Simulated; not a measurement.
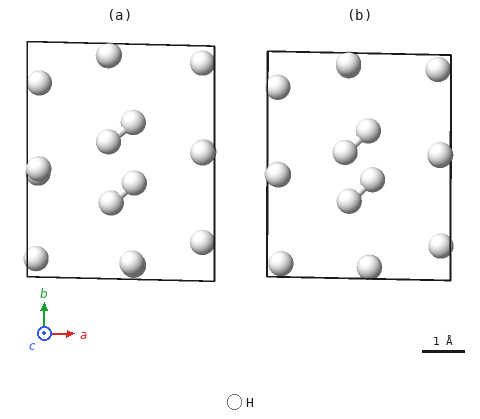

The structure of crystalline H (built on the database_62 type) (coarse preliminary run) before (left) and after (right) a relaxation, at one scale.

The picture is a ball-and-stick view of the cell of the calculation, seen along the c axis.

Computed with DFT PBEsol, scalar-relativistic, plane waves, PAW.

Input file:
```yaml
crystal:
  lattice:
    - [-0.0547935543, 0.0280341544, 4.4590582464]
    - [5.6016318163, 0.0037534304, -0.0681775228]
    - [0.0078592899, 11.2450007543, 0.0730388871]
  atoms:
    - { symbol: H, position: [0.4336673569, 0.5821221659, 0.7577819199] }
    - { symbol: H, position: [0.0470645212, 0.0778930246, 0.749428683] }
    - { symbol: H, position: [0.5714537061, 0.4094518322, 0.2508664474] }
    - { symbol: H, position: [0.9364610922, 0.9266317114, 0.2534794299] }
    - { symbol: H, position: [0.5661735848, 0.6667348496, 0.7447882647] }
    - { symbol: H, position: [0.9360100893, 0.1640741449, 0.7495379498] }
    - { symbol: H, position: [0.4482827056, 0.3224273387, 0.2471686561] }
    - { symbol: H, position: [0.0643277222, 0.8252879964, 0.2453536645] }
    - { symbol: H, position: [0.0612524298, 0.4601501354, 0.9992077603] }
    - { symbol: H, position: [0.4328974126, 0.9481935789, 0.5016702554] }
    - { symbol: H, position: [0.9433503848, 0.5497791818, 0.5005604032] }
    - { symbol: H, position: [0.5674699983, 0.0597491255, 0.0038484098] }
    - { symbol: H, position: [0.9371520716, 0.5447157972, 0.0012522583] }
    - { symbol: H, position: [0.5588751982, 0.0696092957, 0.497271584] }
    - { symbol: H, position: [0.057215481, 0.4418582979, 0.5061400329] }
    - { symbol: H, position: [0.4383462455, 0.9513215239, 0.9916442807] }
basis:
  ecutwfc: 420
kpoints:
  mp_grid: { grid: [4, 4, 2] }
hamiltonian:
  xc: pbesol
scf:
  occupations: { method: gaussian, width: 0.1 }
output:
  forces: true
  stress: true
  eigenvalues: true
relax:
  adjacent_minimum: "off"
  f_tol: 0.015
  max_steps: 120
  cell: { stress_tol: 0.15 }
```

What changed between the two?

Answer. The energy falls by 27.6 meV per atom in 10 accepted moves (11 points after the start). The largest force component goes from 2.1 to 0.011 eV/Å. Pressure: −0.69 GPa at the start and −0.04 GPa at the end. The SCF was repeated once at an unchanged geometry on a basis and grid sized afresh for the cell, which shifted the energy by 0.7 meV per atom at most. The atom that moves furthest relative to the cell is H3 (0.18 Å roughly along [0 3 −1]). Cell: a 4.459 → 4.368 Å (−2.1 %), b 5.602 → 5.369 Å (−4.2 %), c 11.245 → 11.165 Å (−0.7 %), β 89.3° → 89.4°, γ 91.4° → 91.0°. Volume −6.8 %. Among the contacts that change: H10–H14 0.872 → 0.760 Å, H12–H16 0.839 → 0.759 Å, H4–H8 0.819 → 0.759 Å, H2–H6 0.700 → 0.759 Å. The space group, which depends on the tolerance, stays P1 (No. 1).

Time and hardware: the PBEsol cell relaxation behind this (16 atoms in its input) took 2.2 min of wall time on one thread (processor not recorded). The program was a development build.
